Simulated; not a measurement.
Input file:

```
crystal:
  lattice:
    - [4.9491298523, 0.0, 0.0]
    - [0.0, 4.9491298523, 0.0]
    - [0.0, 0.0, 3.2807001626]
  atoms:
    - { symbol: Pd, position: [0.0, 0.0, 0.0] }
    - { symbol: Pd, position: [0.5, 0.5, 0.5] }
    - { symbol: F, position: [0.3044914945, 0.3044914945, 0.0] }
    - { symbol: F, position: [0.1955085055, 0.8044914945, 0.5] }
    - { symbol: F, position: [0.6955085055, 0.6955085055, 0.0] }
    - { symbol: F, position: [0.8044914945, 0.1955085055, 0.5] }
basis:
  ecutwfc: 420
kpoints:
  mp_grid: { grid: [12, 12, 16] }
hamiltonian:
  xc: pbesol
scf:
  occupations: { method: gaussian, width: 0.15 }
output:
  forces: true
  stress: true
  eigenvalues: true
  write_density: true
  write_potential: true
  elf: true
  volumetric_format: npy
```

Command:

```sh
dft run input.yaml --threads 1 --pin off --max-ram 2560MiB --backend cpu --events-out ev --progress --plain --runs-dir out
```

Below, planes, directions and counts refer to the conventional cell (a = 4.95 Å, b = 4.95 Å, c = 3.28 Å, α = 90.00°, β = 90.00°, γ = 90.00°).

Space group P4₂/mnm; computed pressure about 2 GPa in this cell.

The calculation used an electronic-structure code, DFT PBEsol, scalar-relativistic, plane waves, PAW.

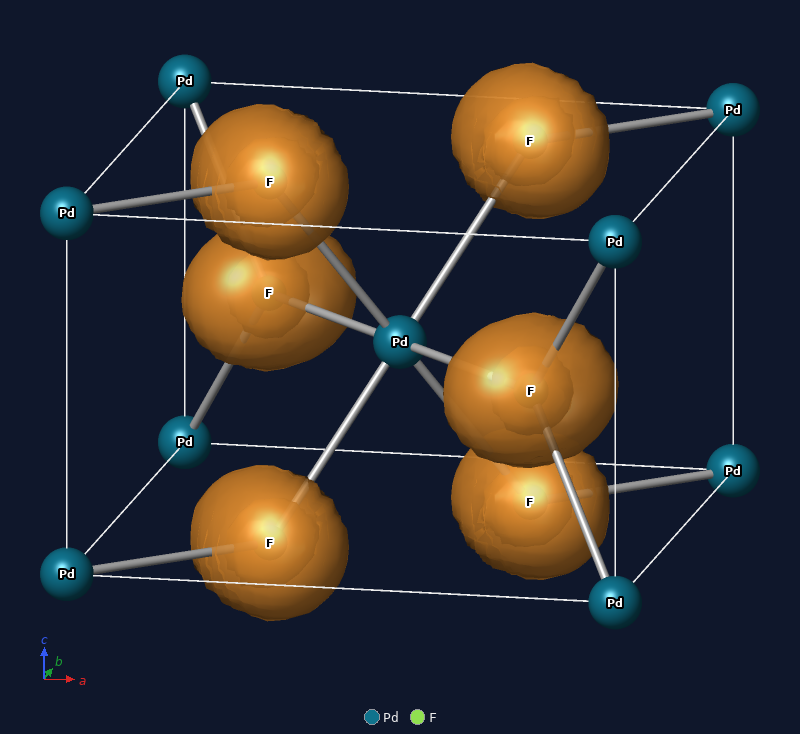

PdF₂. Isosurface of the electron localisation function at 0.75 (orange), seen slightly off an axis. Only the valence region is drawn (cores and ρ < 0.01 e/Å³ removed). Sticks mark near contacts.

In a PAW calculation such maps are meaningful between the atoms, not at the nuclei.

### Identify the bonds, lone pairs and shells in this picture.

The surface consists of four regions wrapped around F (the valence shell of each), counted in one cell of 6 atoms. Any copies at cell faces, edges or corners count once. Profiles from the grid: Pd–F (2.13 Å): the ELF peaks at about 0.80 in the valence shell of F, 0.6 Å from its nucleus, and drops to about 0.10 between the two atoms; no localised pair shows between them.

### Metal or insulator at this level of theory?

It has no gap at the Fermi level in this calculation; for some compounds with open d or f shells that is a failure of the functional, or of the magnetic order tried, and not a property.

Timing: the PBEsol single point behind this (6 atoms in its input) took 64 s (wall time) on one thread of Arm Neoverse V1, with a peak memory of 0.69 GiB. The host was shared, and the program was a development build.
